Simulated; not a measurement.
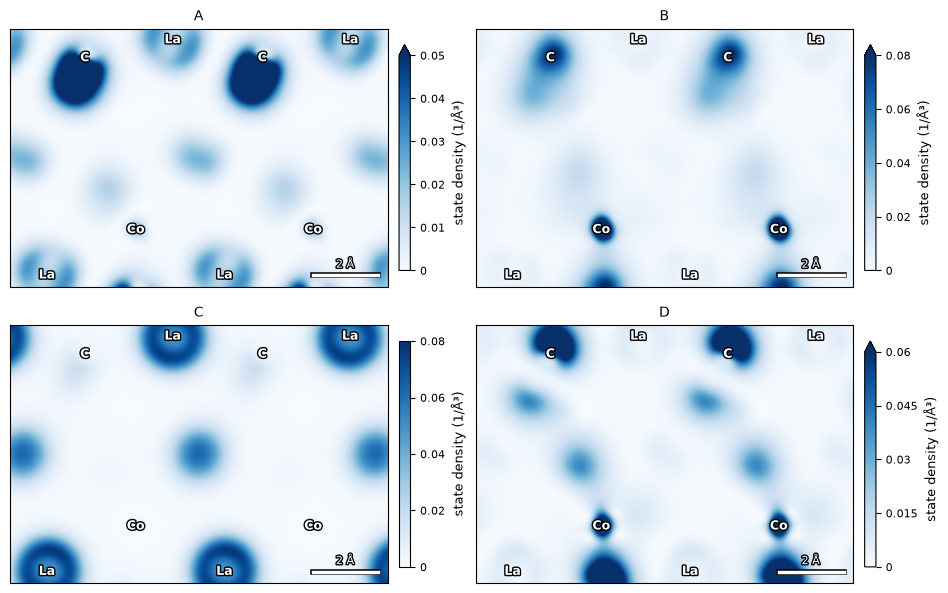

LaCoC₂: densities of the states in four energy windows, on the (010) plane of the conventional cell.

Space group Cc; computed without spin polarisation. The cell comes from a database of computed structures, not from a measurement.

These are results of DFT PBE, scalar-relativistic, plane waves, PAW, not measurements.

Core electrons are frozen (PAW), so the fields are smoothed inside the atomic spheres.

Question: The windows, about the Fermi level, are −17.4 to −15.6 eV, −15.0 to −13.7 eV, −8.4 to −7.3 eV and −6.6 to −3.8 eV. Which panel shows which?

Answer: Panel A: −15.0 to −13.7 eV, a separate group of bands (semicore or deep states), mainly C 2s (45 %), La 5p (30 %) and C 2p (20 %).
Panel B: −6.6 to −3.8 eV, a separate group of bands, mainly C 2p (65 %), Co 3d (15 %) and La 5d (10 %).
Panel C: −17.4 to −15.6 eV, a separate group of bands (semicore or deep states), mainly La 5p (85 %).
Panel D: −8.4 to −7.3 eV, a separate group of bands, mainly C 2s (40 %), C 2p (30 %) and La 5d (10 %).
The characters are Löwdin shares on a minimal set of atomic orbitals.

Cost of the run: 16 s on 2 threads of AMD EPYC 9R45 96-Core Processor (Zen 5) (shared host), peak memory 0.85 GiB.
